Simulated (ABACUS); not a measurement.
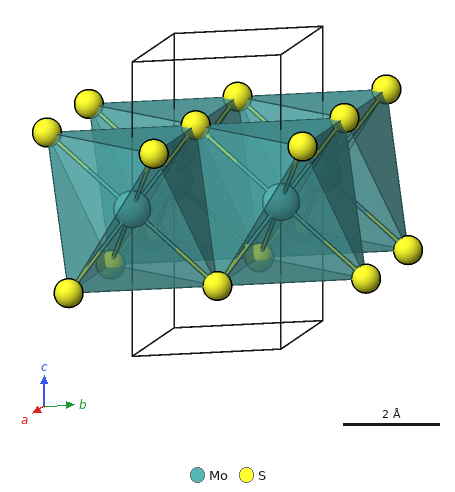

*The structure as given in the input (polyhedral view of the cell of the calculation, seen slightly off an axis; polyhedra are completed across the faces of the cell).*

## Run report: MoS₂, band-structure run

The run: band-structure run of MoS₂ (3 atoms in the cell). Method and program: Kohn-Sham DFT of a periodic cell, PBE, PseudoDojo NC SR 0.5 PBE stringent, no spin polarisation (ABACUS 3.10.1).

The structure derives from a Materials Project entry. It belongs to a series of runs on one base structure; here: bands on the converged density.

The program's output:
```
ABACUS v3.10.1

               Atomic-orbital Based Ab-initio Computation at UStc

 ------------------------------------------------------------------------------------

 READING GENERAL INFORMATION
                           global_out_dir = OUT.MoS2/
                           global_in_card = INPUT
                               pseudo_dir = ./
                              orbital_dir = ./
                                    DSIZE = 4
                                    GSIZE = 1

 READING UNITCELL INFORMATION
                                    ntype = 2
                  lattice constant (Bohr) = 1.88973
              lattice constant (Angstrom) = 1

 READING ATOM TYPE 1
                               atom label = Mo
                      L=0, number of zeta = 4
                      L=1, number of zeta = 3
                      L=2, number of zeta = 3
                      L=3, number of zeta = 1
             number of atom for this type = 1

 READING ATOM TYPE 2
                               atom label = S
                      L=0, number of zeta = 3
                      L=1, number of zeta = 3
                      L=2, number of zeta = 2
                      L=3, number of zeta = 1
             number of atom for this type = 2

                        TOTAL ATOM NUMBER = 3
DIRECT COORDINATES
    atom                   x                   y                   z     mag                  vx                  vy                  vz
taud_Mo1            0.0000000000        0.0000000000        0.5000000000  0.0000        0.0000000000        0.0000000000        0.0000000000
taud_S1            0.6666666667        0.3333333333        0.7446806800  0.0000        0.0000000000        0.0000000000        0.0000000000
taud_S2            0.3333333333        0.6666666667        0.2553193200  0.0000        0.0000000000        0.0000000000        0.0000000000

                          Volume (Bohr^3) = 384.282
                             Volume (A^3) = 56.9446

 Lattice vectors: (Cartesian coordinate: in unit of a_0)
             +3.22746                  +0                  +0
             -1.61373            +2.79507                  +0
                   +0                  +0            +6.31247
 Reciprocal vectors: (Cartesian coordinate: in unit of 2 pi/a_0)
            +0.309841           +0.178887                  -0
                   -0           +0.357773                  -0
                   +0                  -0           +0.158417
 The esolver type has been set to : ksdft_lcao

                PAO radial cut off (Bohr) = 10

 Read in pseudopotential file is Mo.upf
                     pseudopotential type = NC
          exchange-correlation functional = PBE
                 nonlocal core correction = 1
                        valence electrons = 14
                                     lmax = 2
                           number of zeta = 4
                     number of projectors = 6
                           L of projector = 0
                           L of projector = 0
                           L of projector = 1
                           L of projector = 1
                           L of projector = 2
                           L of projector = 2
                PAO radial cut off (Bohr) = 10

 Read in pseudopotential file is S.upf
                     pseudopotential type = NC
          exchange-correlation functional = PBE
                 nonlocal core correction = 1
                        valence electrons = 6
                                     lmax = 2
                           number of zeta = 2
                     number of projectors = 6
                           L of projector = 0
                           L of projector = 0
                           L of projector = 1
                           L of projector = 1
                           L of projector = 2
                           L of projector = 2
     initial pseudo atomic orbital number = 18

 SETUP THE ELECTRONS NUMBER
            electron number of element Mo = 14
      total electron number of element Mo = 14
             electron number of element S = 6
       total electron number of element S = 12
            AUTOSET number of electrons:  = 26
                           occupied bands = 13
                                   NLOCAL = 93
                                   NBANDS = 23
                                   NBANDS = 23
                                   NLOCAL = 93

%%%%%%%%%%%%%%%%%%%%%%%%%%%%%%%%%%%%%%%%%%%%%%%%%%%%%%%%%%%%%%%%%%%%%%%%%%%%%%%%%%%%%%%%%%%%%%%%%%%%%%%%%%
 Warning: the number of valence electrons in pseudopotential > 6 for Mo: [Kr] 4d5 5s1
 Pseudopotentials with additional electrons can yield (more) accurate outcomes, but may be less efficient.
 If you're confident that your chosen pseudopotential is appropriate, you can safely ignore this warning.
%%%%%%%%%%%%%%%%%%%%%%%%%%%%%%%%%%%%%%%%%%%%%%%%%%%%%%%%%%%%%%%%%%%%%%%%%%%%%%%%%%%%%%%%%%%%%%%%%%%%%%%%%%

 SETUP THE PLANE WAVE BASIS
 energy cutoff for charge/potential (unit:Ry) = 400
            fft grid for charge/potential = [ 40, 40, 75 ]
                        fft grid division = [ 5, 5, 5 ]
        big fft grid for charge/potential = [ 8, 8, 15 ]
                                     nbxx = 256
                                     nrxx = 32000

 SETUP PLANE WAVES FOR CHARGE/POTENTIAL
                    number of plane waves = 52029
                         number of sticks = 1027

 PARALLEL PW FOR CHARGE/POTENTIAL
     PROC   COLUMNS(POT)             PW
        1            257          13009
        2            256          13002
        3            257          13009
        4            257          13009
 --------------- sum -------------------
        4           1027          52029
                            number of |g| = 2233
                                  max |g| = 36.1742
                                  min |g| = 0.128002

----------- Double Check Mixing Parameters Begin ------------
mixing_type: broyden
mixing_beta: 0.7
mixing_gg0: 1
mixing_gg0_min: 0.1
mixing_ndim: 8
----------- Double Check Mixing Parameters End ------------

 SETUP K-POINTS
                                    nspin = 1
                                   nkstot = 93
K-POINTS DIRECT COORDINATES
 KPOINTS    DIRECT_X    DIRECT_Y    DIRECT_Z  WEIGHT
       1  0.00000000  0.00000000  0.00000000  1.0000
       2  0.05000000  0.00000000  0.00000000  1.0000
       3  0.10000000  0.00000000  0.00000000  1.0000
       4  0.15000000  0.00000000  0.00000000  1.0000
       5  0.20000000  0.00000000  0.00000000  1.0000
       6  0.25000000  0.00000000  0.00000000  1.0000
       7  0.30000000  0.00000000  0.00000000  1.0000
       8  0.35000000  0.00000000  0.00000000  1.0000
       9  0.40000000  0.00000000  0.00000000  1.0000
      10  0.45000000  0.00000000  0.00000000  1.0000
      11  0.50000000  0.00000000  0.00000000  1.0000
      12  0.48333333  0.03333333  0.00000000  1.0000
      13  0.46666667  0.06666667  0.00000000  1.0000
      14  0.45000000  0.10000000  0.00000000  1.0000
      15  0.43333333  0.13333333  0.00000000  1.0000
      16  0.41666666  0.16666666  0.00000000  1.0000
      17  0.40000000  0.20000000  0.00000000  1.0000
      18  0.38333333  0.23333333  0.00000000  1.0000
      19  0.36666666  0.26666666  0.00000000  1.0000
      20  0.35000000  0.30000000  0.00000000  1.0000
      21  0.33333333  0.33333333  0.00000000  1.0000
      22  0.30000000  0.30000000  0.00000000  1.0000
      23  0.26666666  0.26666666  0.00000000  1.0000
      24  0.23333333  0.23333333  0.00000000  1.0000
      25  0.20000000  0.20000000  0.00000000  1.0000
      26  0.16666666  0.16666666  0.00000000  1.0000
      27  0.13333333  0.13333333  0.00000000  1.0000
      28  0.10000000  0.10000000  0.00000000  1.0000
      29  0.06666667  0.06666667  0.00000000  1.0000
      30  0.03333333  0.03333333  0.00000000  1.0000
[... 63 further k points ...]

           k-point number in this process = 93
       minimum distributed K point number = 93

[... K-POINTS CARTESIAN COORDINATES: 93 rows ...]

[... K-POINTS DIRECT COORDINATES: 93 rows ...]

 SETUP PLANE WAVES FOR WAVE FUNCTIONS
     energy cutoff for wavefunc (unit:Ry) = 100
              fft grid for wave functions = [ 40, 40, 75 ]
                    number of plane waves = 8081
                         number of sticks = 301

 PARALLEL PW FOR WAVE FUNCTIONS
     PROC   COLUMNS(POT)             PW
        1             75           2021
        2             75           2021
        3             75           2019
        4             76           2020
 --------------- sum -------------------
        4            301           8081

 SET NONLOCAL PSEUDOPOTENTIAL PROJECTORS
 SET NONLOCAL PSEUDOPOTENTIAL PROJECTORS
 max number of nonlocal projetors among all species is 6

 -------------------------------------------
 NONSELF-CONSISTENT
 -------------------------------------------

 SETUP SEARCHING RADIUS FOR PROGRAM TO SEARCH ADJACENT ATOMS
                  longest orb rcut (Bohr) = 7
   longest nonlocal projector rcut (Bohr) = 1.5
                     search radius (Bohr) = 17
              searching radius is (Bohr)) = 17
         searching radius unit is (Bohr)) = 1.89
                         PeriodicBoundary = 1
                        Radius(unit:lat0) = 9
                                   glayer = [ 5, 5, 3 ]
                             glayer_minus = [ 4, 4, 2 ]

Find the coordinate range of the input atom(unit:lat0).
                                  min_tau = [ -19.4, -11.2, -11 ]
                                  max_tau = [ 21, 13, 17.3 ]
                                BoxNumber = [ 9, 9, 5 ]

 SETUP EXTENDED REAL SPACE GRID FOR GRID INTEGRATION
                          real space grid = [ 40, 40, 75 ]
                 big cell numbers in grid = [ 8, 8, 15 ]
             meshcell numbers in big cell = [ 5, 5, 5 ]
                        extended fft grid = [ 11, 11, 9 ]
                dimension of extened grid = [ 31, 31, 34 ]
                            UnitCellTotal = 75
              Atom number in sub-FFT-grid = 3
    Local orbitals number in sub-FFT-grid = 93
                                ParaV.nnr = 69765
                                 init_chg = file
 try to read charge from file
 Read in the charge density: OUT.MoS2//MoS2-CHARGE-DENSITY.restart

 LCAO ALGORITHM --------------- ION=   1  ELEC=   1--------------------------------
[... levels at 93 k points of this process ...]

 Density error is 0.00000000000
----------------------------------------------------------
     Energy           Rydberg                 eV
----------------------------------------------------------
 E_KohnSham     -184.6483212727      -2512.2692954439
 E_KS(sigma->0) -184.6477781928      -2512.2619064618
 E_Harris       -184.6483212727      -2512.2692954439
 E_band         -13.0178315437       -177.1166845981
 E_one_elec     -95.1296577387       -1294.3053940361
 E_Hartree      57.8196675191        786.6769347257
 E_xc           -33.1731675533       -451.3440994337
 E_Ewald        -114.1640773399      -1553.2819587355
 E_entropy(-TS) -0.0010861600        -0.0147779643
 E_descf        0.0000000000         0.0000000000
 E_exx          0.0000000000         0.0000000000
 E_Fermi        0.7370273798         10.0277719472
----------------------------------------------------------

 charge density convergence is achieved
 final etot is -2512.2692954 eV
 EFERMI = 10.027771947 eV

 STATE ENERGY(eV) AND OCCUPATIONS    NSPIN == 1
 1/93 kpoint (Cartesian) = 0.0000 0.0000 0.0000 (1633 pws)
       1       -51.6291      0.0215054
       2       -25.6400      0.0215054
       3       -25.6269      0.0215054
       4       -25.6269      0.0215054
       5       -4.62740      0.0215054
       6       -3.19015      0.0215054
       7        3.55888      0.0215054
       8        6.17244      0.0215054
       9        6.17244      0.0215054
      10        8.37665      0.0215054
      11        9.15918      0.0215054
      12        9.25720      0.0215054
      13        9.25720      0.0215054
      14        9.88358      0.0203665
      15        9.88358      0.0203665
      16        13.3943    1.23371e-31
      17        13.3943    1.23371e-31
      18        16.2909    8.54363e-57
      19        16.5039    1.20589e-58
      20        19.6983    2.16398e-86
      21        19.6983    2.16398e-86
      22        20.4457        0.00000
      23        23.0532        0.00000

 2/93 kpoint (Cartesian) = 0.015492 0.0089443 0.0000 (1627 pws)
       1       -51.6283      0.0215054
       2       -25.6384      0.0215054
       3       -25.6350      0.0215054
       4       -25.6287      0.0215054
       5       -4.58944      0.0215054
       6       -3.18232      0.0215054
       7        3.60783      0.0215054
       8        6.07061      0.0215054
       9        6.19470      0.0215054
      10        8.43956      0.0215054
      11        8.96092      0.0215054
      12        9.06274      0.0215054
      13        9.17639      0.0215054
      14        10.0024      0.0134263
      15        10.0729     0.00620914
      16        13.2739    1.37025e-30
      17        13.3751    1.81122e-31
      18        16.5049    1.18226e-58
      19        16.6425    7.55021e-60
      20        19.5536    3.90673e-85
      21        19.8268    1.65527e-87
      22        20.5708        0.00000
      23        22.4743        0.00000

 3/93 kpoint (Cartesian) = 0.030984 0.017889 0.0000 (1629 pws)
       1       -51.6261      0.0215054
       2       -25.6584      0.0215054
       3       -25.6341      0.0215054
       4       -25.6339      0.0215054
       5       -4.47759      0.0215054
       6       -3.15925      0.0215054
       7        3.75158      0.0215054
       8        5.82588      0.0215054
       9        6.25503      0.0215054
      10        8.28514      0.0215054
      11        8.64924      0.0215054
      12        8.73886      0.0215054
      13        9.15791      0.0215054
      14        10.1662     0.00127076
      15        10.3788    1.91786e-05
      16        13.0319    1.73260e-28
      17        13.3352    4.01960e-31
      18        16.9961    6.39864e-63
      19        17.0274    3.42176e-63
      20        19.3147    4.65021e-83
      21        20.1968        0.00000
      22        20.6871        0.00000
      23        21.7592        0.00000

 4/93 kpoint (Cartesian) = 0.046476 0.026833 0.0000 (1628 pws)
       1       -51.6227      0.0215054
       2       -25.6946      0.0215054
       3       -25.6424      0.0215054
       4       -25.6268      0.0215054
       5       -4.29807      0.0215054
       6       -3.12219      0.0215054
       7        3.97928      0.0215054
       8        5.54218      0.0215054
       9        6.33310      0.0215054
      10        7.56252      0.0215054
      11        8.44651      0.0215054
      12        8.69442      0.0215054
      13        9.09756      0.0215054
      14        10.3143    6.95139e-05
      15        10.6396    1.04371e-07
      16        12.8782    3.74945e-27
      17        13.3150    6.02213e-31
      18        17.4181    1.38213e-66
      19        17.5978    3.80634e-68
      20        19.1860    6.10126e-82
      21        20.2605        0.00000
      22        20.7678        0.00000
      23        21.4865        0.00000

 5/93 kpoint (Cartesian) = 0.061968 0.035777 0.0000 (1622 pws)
       1       -51.6183      0.0215054
       2       -25.7400      0.0215054
       3       -25.6529      0.0215054
       4       -25.6178      0.0215054
       5       -4.06188      0.0215054
       6       -3.07268      0.0215054
       7        4.26454      0.0215054
       8        5.30002      0.0215054
       9        6.39476      0.0215054
      10        6.76255      0.0215054
      11        8.24138      0.0215054
      12        8.60462      0.0215054
      13        8.96277      0.0215054
      14        10.4811    2.48525e-06
      15        10.8152    3.10999e-09
      16        12.9487    9.16190e-28
      17        13.3476    3.13871e-31
      18        17.6706    8.85840e-69
      19        17.9378    4.23923e-71
      20        19.0755    5.55619e-81
      21        19.8045    2.58814e-87
      22        21.0405        0.00000
      23        21.4694        0.00000

 6/93 kpoint (Cartesian) = 0.077460 0.044722 0.0000 (1622 pws)
       1       -51.6135      0.0215054
       2       -25.7899      0.0215054
       3       -25.6645      0.0215054
       4       -25.6078      0.0215054
       5       -3.78697      0.0215054
       6       -3.01056      0.0215054
       7        4.53103      0.0215054
       8        5.18400      0.0215054
       9        5.97629      0.0215054
      10        6.40443      0.0215054
      11        8.15425      0.0215054
      12        8.29408      0.0215054
      13        8.82364      0.0215054
      14        10.7009    3.05822e-08
      15        10.9126    4.43662e-10
      16        13.2305    3.26797e-30
      17        13.4345    5.51836e-32
      18        17.6516    1.29543e-68
      19        17.8410    2.93322e-70
      20        18.5201    3.70850e-76
      21        20.2194        0.00000
      22        20.6960        0.00000
      23        21.4562        0.00000

[... levels at 87 further k points ...]

 --------------------------------------------
 !FINAL_ETOT_IS -2512.269295443929 eV
 --------------------------------------------

 Output bands in file: OUT.MoS2/BANDS_1.dat
```

Standard output:
```
ABACUS v3.10.1

               Atomic-orbital Based Ab-initio Computation at UStc

%%%%%%%%%%%%%%%%%%%%%%%%%%%%%%%%%%%%%%%%%%%%%%%%%%%%%%%%%%%%%%%%%%%%%%%%%%%%%%%%%%%%%%%%%%%%%%%%%%%%%%%%%
 Warning: the number of valence electrons in pseudopotential > 6 for Mo: [Kr] 4d5 5s1
 Pseudopotentials with additional electrons can yield (more) accurate outcomes, but may be less efficient.
 If you're confident that your chosen pseudopotential is appropriate, you can safely ignore this warning.
%%%%%%%%%%%%%%%%%%%%%%%%%%%%%%%%%%%%%%%%%%%%%%%%%%%%%%%%%%%%%%%%%%%%%%%%%%%%%%%%%%%%%%%%%%%%%%%%%%%%%%%%%

 UNIFORM GRID DIM        : 40 * 40 * 75
 UNIFORM GRID DIM(BIG)   : 8 * 8 * 15
 ---------------------------------------------------------
 ---------------------------------------------------------
 SPIN    KPOINTS         PROCESSORS  THREADS     NBASE
 1       93              4           4           93
 ---------------------------------------------------------
 Use Systematically Improvable Atomic bases
 ---------------------------------------------------------
 ELEMENT ORBITALS        NBASE       NATOM       XC
 Mo      4s3p3d1f-7au    35          1
 S       3s3p2d1f-7au    29          2
 ---------------------------------------------------------
 Initial plane wave basis and FFT box
 ---------------------------------------------------------
 -------------------------------------------
 NONSELF-CONSISTENT :
 -------------------------------------------
 START CHARGE      : file
 ITER       ETOT/eV          EDIFF/eV         DRHO     TIME/s
 GE1     -2.51226930e+03   0.00000000e+00   0.0000e+00   1.00
```

This output came from the following input.

Input file:
```
INPUT_PARAMETERS
suffix              MoS2
calculation         nscf
basis_type          lcao
pseudo_dir          ./
orbital_dir         ./
symmetry            -1
dft_functional      pbe
ecutwfc             100.0
pseudo_rcut         10
nspin               1
nbands              23
ks_solver           genelpa
smearing_method     fd
smearing_sigma      0.00367493
scf_thr             1e-07
scf_nmax            100
mixing_type         broyden
mixing_beta         0.7
init_chg            file
out_band            1
```

File STRU:
```
ATOMIC_SPECIES
Mo 95.9500 Mo.upf
S 32.0600 S.upf

NUMERICAL_ORBITAL
Mo_confined-atom_7au_4s3p3d1f.orb
S_confined-atom_7au_3s3p2d1f.orb

LATTICE_CONSTANT
1.8897261246

LATTICE_VECTORS
3.2274645600 0.0000000000 0.0000000000
-1.6137322800 2.7950662988 0.0000000000
0.0000000000 0.0000000000 6.3124734200

ATOMIC_POSITIONS
Direct

Mo
0.0
1
0.0000000000 0.0000000000 0.5000000000 1 1 1

S
0.0
2
0.6666666667 0.3333333333 0.7446806800 1 1 1
0.3333333333 0.6666666667 0.2553193200 1 1 1
```

File KPT:
```
K_POINTS
12
Line
0.00000000 0.00000000 0.00000000 10 // G
0.50000000 0.00000000 0.00000000 10 // M
0.33333333 0.33333333 0.00000000 10 // K
0.00000000 0.00000000 0.00000000 10 // G
0.00000000 0.00000000 0.50000000 10 // A
0.50000000 0.00000000 0.50000000 10 // L
0.33333333 0.33333333 0.50000000 10 // H
0.00000000 0.00000000 0.50000000 1 // A
0.50000000 0.00000000 0.50000000 10 // L
0.50000000 0.00000000 0.00000000 1 // M
0.33333333 0.33333333 0.00000000 10 // K
0.33333333 0.33333333 0.50000000 1 // H
```

Command:
```bash
OMP_NUM_THREADS=1 mpirun -np 4 abacus > log
```

Results in brief:

```tsv
quantity	value
outcome	converged
space group (tolerance 0.01 Å)	P-3m1 (164)
electrons treated	26
Fermi energy of the self-consistent step	10.223 eV
hardware	4 threads of Intel Xeon Gold (Sapphire Rapids), 16 GiB of memory available, shared host
wall time	1.6 s (CPU time 6.1 s)
peak memory	0.52 GiB
```

Remarks:

Points of doubt noted for this run: home made orbitals.
